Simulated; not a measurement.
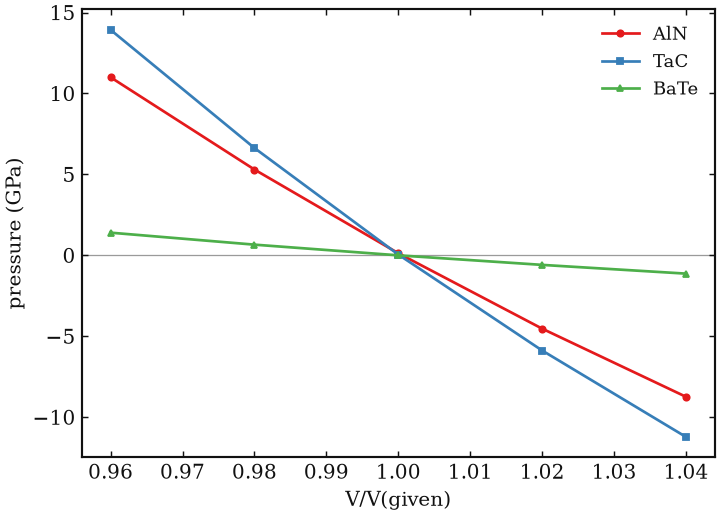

The picture above shows the pressure against V/V(given), with one curve for each compound, for AlN, BaTe and TaC (all in space group Fm-3m (No. 225)).

How it was computed, with an electronic-structure code: plane-wave density functional theory, PAW datasets, Gaussian smearing 0.05 eV: equation of state, the given zero-pressure cell scaled in volume with shape and atoms relaxed (as far as symmetry leaves them free). Level: rPW86-PBE with rVV10, no spin polarisation.

exact exchange fraction 0; fraction rule fixed; exchange screening 0 1/Å; wave cutoff 420 eV.

Settings that differ: AlN: k mesh 10×10×10; TaC: k mesh 10×10×10; BaTe: k mesh 6×6×6; V(given) differs: AlN 8.51 Å³/atom, TaC 11.40 Å³/atom, BaTe 43.84 Å³/atom.

Q: For AlN: how does the pressure vary with V/V(given)?

A: It falls from 11.00 GPa at V/V(given) 0.96 to −8.74 GPa at 1.04, and changes sign near 1.00.

Q: For TaC: read off the course of the pressure.

A: It falls from 13.93 GPa at V/V(given) 0.96 to −11.22 GPa at 1.04, and changes sign near 1.00.

Q: For BaTe: what does the pressure do across the range?

A: It falls from 1.40 GPa at V/V(given) 0.96 to −1.13 GPa at 1.04, and changes sign near 1.00.

Caveats: no spin-orbit coupling, which matters for these elements (TaC, BaTe).

Cost: 15 of the runs behind this (inputs of 2 atoms) needed 0.35 to 1.2 s of wall time each (median 0.71 s), on 4 threads of Arm Neoverse V1 or Arm Neoverse V2. Launch command: `dft run input.yaml --threads 4 --pin off --max-ram 8192MiB --backend cpu --events-out ev --progress --plain --runs-dir out`. The hosts were shared with other jobs. The program was a development build.
